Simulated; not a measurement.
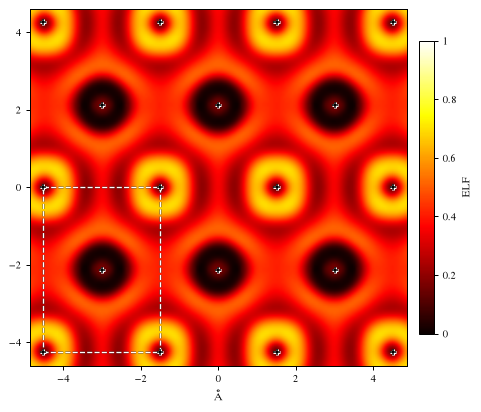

The ELF on a plane through atoms (crosses mark nuclei in the plane).

The calculation used an electronic-structure code, Kohn-Sham DFT of a periodic cell, PBE, built-in PAW.

Candidates:
A. AlRu, a = 3.01 Å, b = 3.01 Å, c = 3.01 Å, α = 90.00°, β = 90.00°, γ = 90.00°. Space group Pm-3m.
B. Eu, a = 4.61 Å, b = 4.61 Å, c = 4.61 Å, α = 90.00°, β = 90.00°, γ = 90.00°. Space group Im-3m; no Hubbard U on the f states and no spin–orbit coupling; spin-polarised.
C. HfO2, a = 5.56 Å, b = 3.33 Å, c = 6.50 Å, α = 90.00°, β = 90.00°, γ = 90.00°. Space group Pnma; a cell that goes back to a database of computed crystals (as listed there, or changed since), not necessarily the ambient phase; computed pressure about 3 GPa in this cell.

> Which candidate gave the map?

Candidate A: AlRu on the (101) plane of the conventional cell, which holds Ru and Al. Al–Ru (2.61 Å): the ELF is about 0.35 at the midpoint.

Wall-clock times: PBE single point (2 runs), 0.78 to 2.3 s each on 2 threads; PBE band structure (12 atoms), 34 s on 4 threads. They ran on Arm Neoverse V1 or Arm Neoverse V2. This isn't a like-for-like benchmark. The hosts were shared, so the times are rough. The program was a development build.
